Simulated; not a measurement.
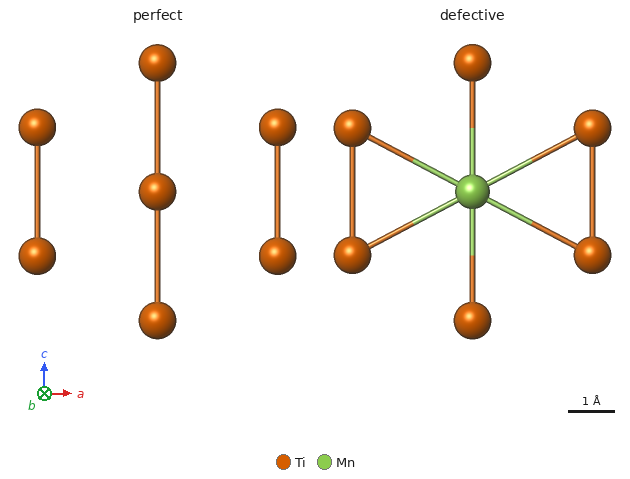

Left: perfect Ti. Right: the same region with one point defect, after relaxing the atoms in a supercell of 27 sites. The picture is a ball-and-stick view of the atoms within 4.6 Å of one point, in a slice 3.4 Å thick across the line of sight, seen along the b axis.

Theory: DFT PBE, scalar-relativistic, plane waves, PAW. Settings: plane-wave cutoff 420 eV; k-point mesh 4 × 4 × 3; occupations gaussian; smearing width 0.1 eV; collinear spin. The cell is small and the k-mesh coarse, so the numbers are rough. The axes drawn are those of the host's conventional cell.

What kind of defect was made?

Answer. A titanium atom is replaced by manganese.

The charge state of the cell is 0.

What does the relaxation do around it?

Answer. In the host the Ti atom has 14 Ti at 2.83 to 3.00 Å; the Mn atom ends with 14 Ti at 2.84 to 2.99 Å. Relaxing the atoms from the host's sites lowers the energy by 0.02 eV. At a tolerance of 0.02 Å the relaxed supercell has space group P6/mmm.

Wall times with 27 atoms in the input, where recorded: PBE single point, 7.8 s on 4 threads of Intel Xeon Platinum 8581C (Emerald Rapids); PBE relaxation, 3.1 min on 4 threads of virtual AMD Turin (Zen 5). This isn't a like-for-like benchmark. The machines were shared with other jobs. The program was a development build.
